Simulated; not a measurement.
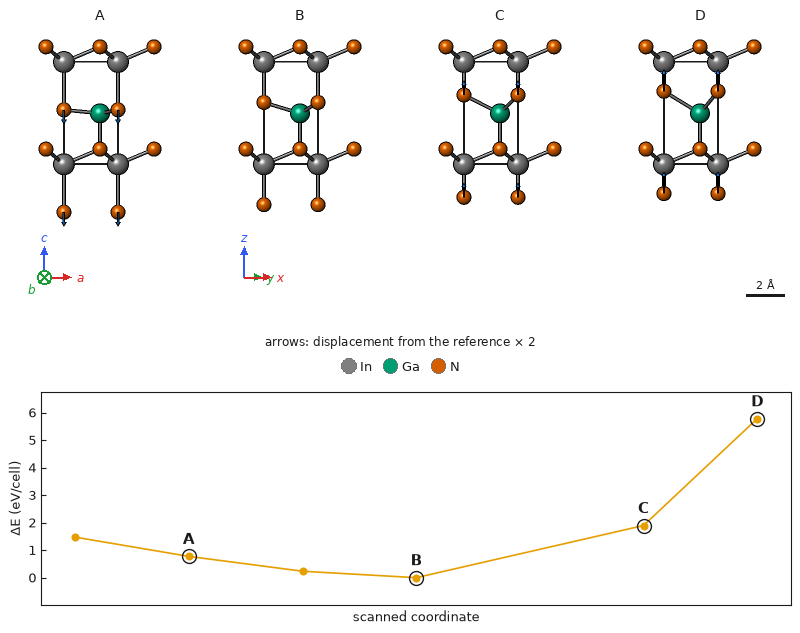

Frames of a one-coordinate scan of solid InGaN2 (P3m1). Style: ball-and-stick. Shown: the cell of the calculation, along the b axis. Blue arrows: displacements from the reference.

Theory: DFT r2SCAN, scalar-relativistic, plane waves, PAW. (plane-wave cutoff 500 eV; k-point mesh 12 × 12 × 6; occupations gaussian; smearing width 0.05 eV; no spin polarisation). Energies (free energies at the smearing named) are counted from the relaxed crystal.

Question: What is being scanned?

Answer: An N atom (one in each cell of 4 atoms) is moved along Cartesian [0 0 1], all else fixed. In the frames the displacement is −0.40 Å (A), 0.00 Å (B), 0.40 Å (C), 0.60 Å (D). The lowest computed point lies at the displacement 0.00 Å (0.00 eV/cell). The well is lopsided: at ±0.60 Å the energy is 3.9 times higher on the positive side. At the highest point the shortest interatomic distance is 1.58 Å, against 1.92 Å in the reference. The distortion keeps the space group P3m1.

Timing: 6 of the runs behind this (r2SCAN single point; inputs of 4 atoms) needed 20 to 26 s of wall time each (median 22 s), on one thread of AMD EPYC 7R43 (Zen 3). The hosts were shared, so the times are rough. The program was a development build.
